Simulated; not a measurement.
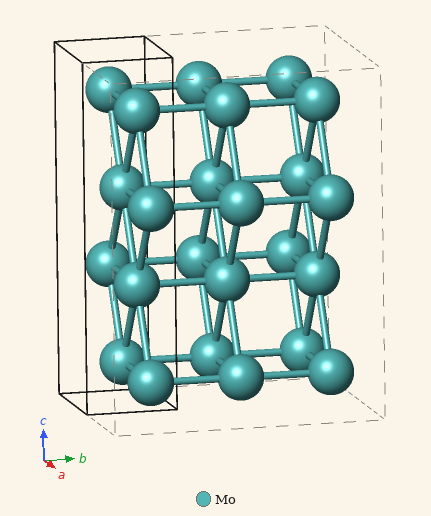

Structure drawing (ball-and-stick), viewed slightly off an axis. Shown are 2×3×1 repeats of the conventional unit cell, one of them outlined in solid lines. Cell: a = 2.742 Å, b = 2.492 Å, c = 9.511 Å, α = 90.00°, β = 92.75°, γ = 90.00°.

- The element is molybdenum.
- The symmetry is that of P2/m (No. 10), on a primitive monoclinic lattice.
- The cell holds four atoms.
- Numbers of contacts at bonding distance: Mo 7 to 8 (mean 7.5). Some metal-metal contacts may not be counted.

The model was built from a structure listed in the Materials Project. The cell was then strained or its atoms displaced on purpose. It went into a calculation with the program.

Timing: the PBEsol single point behind this (4 atoms in its input) needed 36 s on 2 threads of Arm Neoverse V2, with a peak memory of 1.4 GiB. The host was shared, and the program was a development build.
